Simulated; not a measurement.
```
Al Ga N H
1.0
     3.16827    3.16827   -4.46314
    -3.16827    3.16827    4.46314
     3.16827   -3.16827    4.46314
Al Ga N H
4 4 8 1
Cartesian
  1.5836 1.5960 2.2552
  4.7520 -1.4827 2.1655
  1.5838 -1.5527 2.2458
  -1.5849 1.6243 2.2673
  3.1511 0.0235 4.4647
  3.2945 -0.0008 0.0892
  6.2087 -0.0010 0.0894
  0.0161 0.0235 4.4647
  1.5836 0.0194 3.3039
  -1.5846 3.3220 3.4014
  1.5836 3.1892 3.2966
  1.5836 3.2122 -1.1494
  -0.0127 1.6242 1.1995
  -0.0035 1.5928 5.6417
  0.0026 4.7609 1.1786
  3.1798 1.6243 1.1994
  1.5826 0.9784 -0.4185
```

These are results of an electronic-structure code, DFT PBE, scalar-relativistic, plane waves, PAW, not measurements.

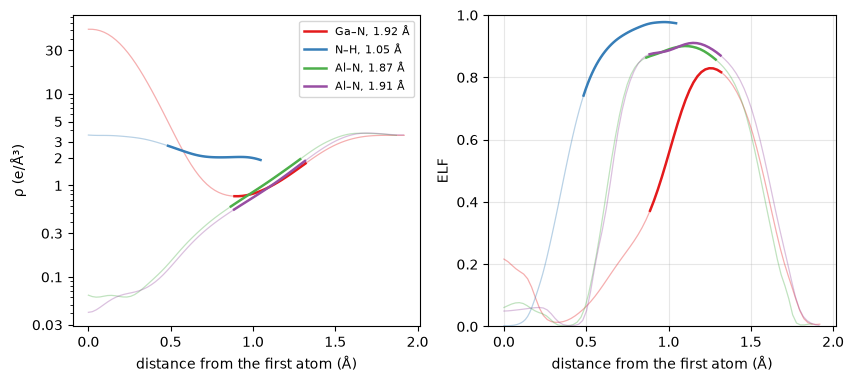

Al4Ga4HN8 (cell charge +1, with a compensating background) (cell with a defect). Valence charge density (pseudo) and electron localisation function along straight lines between neighbouring atoms. Thin, pale parts lie inside the atomic spheres.

The density is the valence pseudo-density of a PAW calculation; it isn't the true density close to the nuclei.

Compare the contacts.

Ga–N (1.92 Å): the density is about 0.78 e/Å³ at the midpoint; the ELF peaks at about 0.85 in the valence shell of N, 0.7 Å from its nucleus, and is about 0.50 at the midpoint.
N–H (1.05 Å): ρ is about 2.6 e/Å³ halfway; the ELF climbs to about 1 towards the hydrogen, as it does in any bond to H: a covalent bond by its length.
Al–N (1.87 Å): the density is about 0.71 e/Å³ at the midpoint; the ELF peaks at about 0.90 between the atoms; a polar covalent bond.
Al–N (1.91 Å): ρ at the midpoint is about 0.66 e/Å³; the ELF peaks at about 0.90 between the atoms, as expected for a polar covalent bond.

Time and hardware: a run of the PBE relaxation behind this (17 atoms in its input) took 37 s on 4 threads of Intel Xeon Platinum 8488C (Sapphire Rapids), with a peak memory of 0.72 GiB. Launch command: `dft run input.yaml --threads 4 --pin off --max-ram 8192MiB --backend cpu --events-out ev --progress --plain --runs-dir out`. The host was shared, and the program was a development build.
